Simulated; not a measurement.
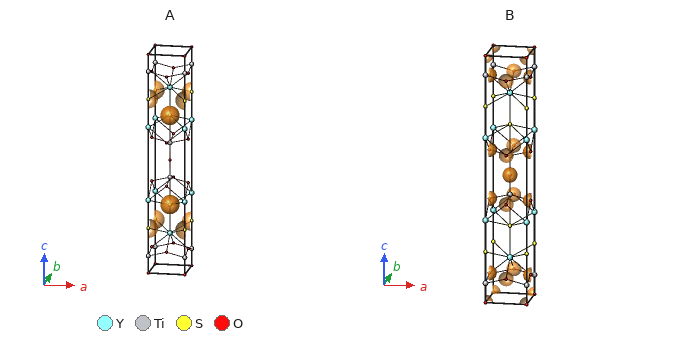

Y2Ti2S2O5: densities of the states in two energy windows, as isosurfaces (each at a level of its own) in the conventional cell.

Space group I4/mmm. The cell comes from a database of computed structures, not from a measurement.

The calculation used DFT PBE, scalar-relativistic, plane waves, PAW.

The plotted fields are those of the smooth pseudo-waves, so they aren't physical inside the PAW spheres.

Match the panels to the energy ranges (zero at the valence-band maximum): −18.3 to −17.3 eV and −12.0 to −10.8 eV.

Answer. Panel A: −12.0 to −10.8 eV, a separate group of bands, mainly S 3s (80 %) and Y 4d (10 %).
Panel B: −18.3 to −17.3 eV, a separate group of bands (semicore or deep states), mainly O 2s (80 %).
The characters are Löwdin shares on a minimal set of atomic orbitals.

Run times: of two timed runs behind this (inputs of 11 atoms), the shorter needed 17 s of wall time and the longer 54 s, on 4 threads of Arm Neoverse N1. The hosts were shared, and the program was a development build.
